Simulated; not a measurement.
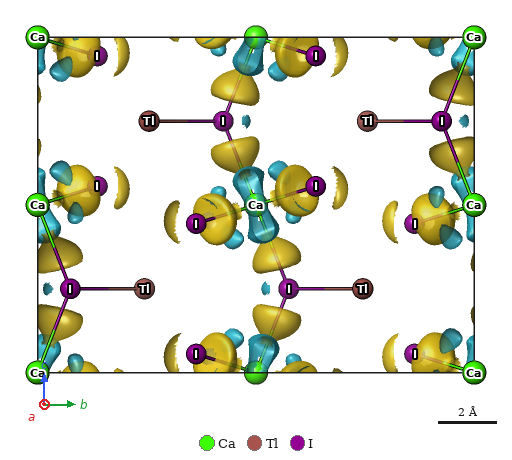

Figure. CaTlI$_{3}$. Density of the crystal less the densities of its Ca sublattice and of the rest (Tl and I), each computed alone with the atoms in place (the rest with spin, the Ca sublattice without): yellow surfaces at +0.015 and cyan ones at −0.015 e/Å³, in the conventional cell seen along the a axis (the regions close to the nuclei are left out). Cores are masked to 1.0 Å (Ca), 0.9 Å (Tl) and 0.9 Å (I).

Space group Cmcm. The cell comes from a database of computed structures, not from a measurement.

Theory: DFT PBE, scalar-relativistic, plane waves, PAW.

In a PAW calculation such maps are meaningful between the atoms, not at the nuclei.

```
CELL_PARAMETERS angstrom
4.57872 0.00000 0.00000
0.00000 15.17496 0.00000
0.00000 0.00000 11.65179
ATOMIC_POSITIONS crystal
Ca 0.50000 0.50000 0.00000
Ca 0.00000 0.00000 0.00000
Ca 0.50000 0.50000 0.50000
Ca 0.00000 0.00000 0.50000
Tl 0.00000 0.74464 0.25000
Tl 0.50000 0.24464 0.25000
Tl 0.50000 0.75536 0.75000
Tl 0.00000 0.25536 0.75000
I 0.50000 0.86318 0.05550
I 0.00000 0.36318 0.05550
I 0.00000 0.63682 0.94450
I 0.50000 0.13682 0.94450
I 0.00000 0.63682 0.55550
I 0.50000 0.13682 0.55550
I 0.50000 0.86318 0.44450
I 0.00000 0.36318 0.44450
I 0.50000 0.57488 0.25000
I 0.00000 0.07488 0.25000
I 0.00000 0.92512 0.75000
I 0.50000 0.42512 0.75000
```

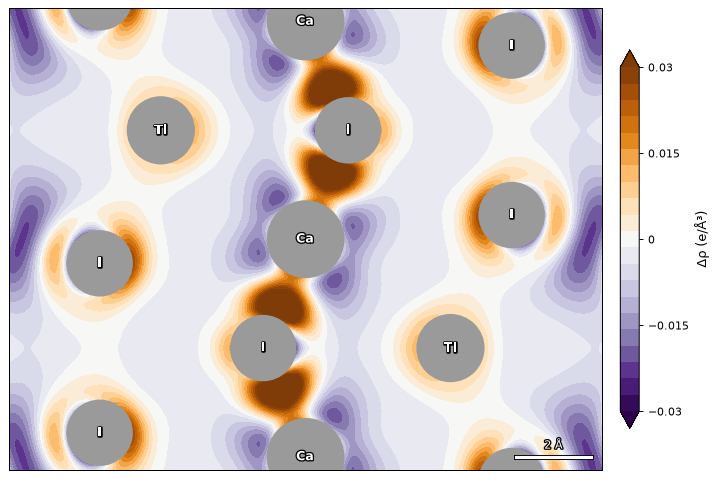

The same field as a map on the (100) plane of the conventional cell, with grey discs over the atomic cores.

> How does charge move when the Ca sublattice is put in?

Over the whole cell, outside the masked cores, the largest gain, 0.06 e/Å³, lies 1.1 Å from an iodine nucleus, and the largest loss, 0.03 e/Å³, lies 1.4 Å from a calcium nucleus.
About 0.7 e is rearranged for each Ca atom.
By Bader's partition Ca carries +1.48 e, so it gives electrons to the rest.

> What is E(crystal) − E(Ca sublattice) − E(rest) for each Ca atom?

E(crystal) − E(Ca sublattice) − E(rest) is −8.0 eV for each Ca atom (negative: bound). The references are the frozen sublattices, not the elements, so this isn't a formation energy. A moment in a sublattice run without spin would make it less negative.

Time and hardware: 3 timed runs behind this (inputs of 2 to 10 atoms) took 11 s to 2.1 min of wall time each, on 2 threads of Intel Xeon Platinum 8259CL (Skylake/Cascade Lake). Launch command: `dft run input.yaml --threads 2 --pin off --max-ram 4096MiB --backend cpu --events-out ev --progress --plain --runs-dir out`. The hosts were shared, and the program was a development build.
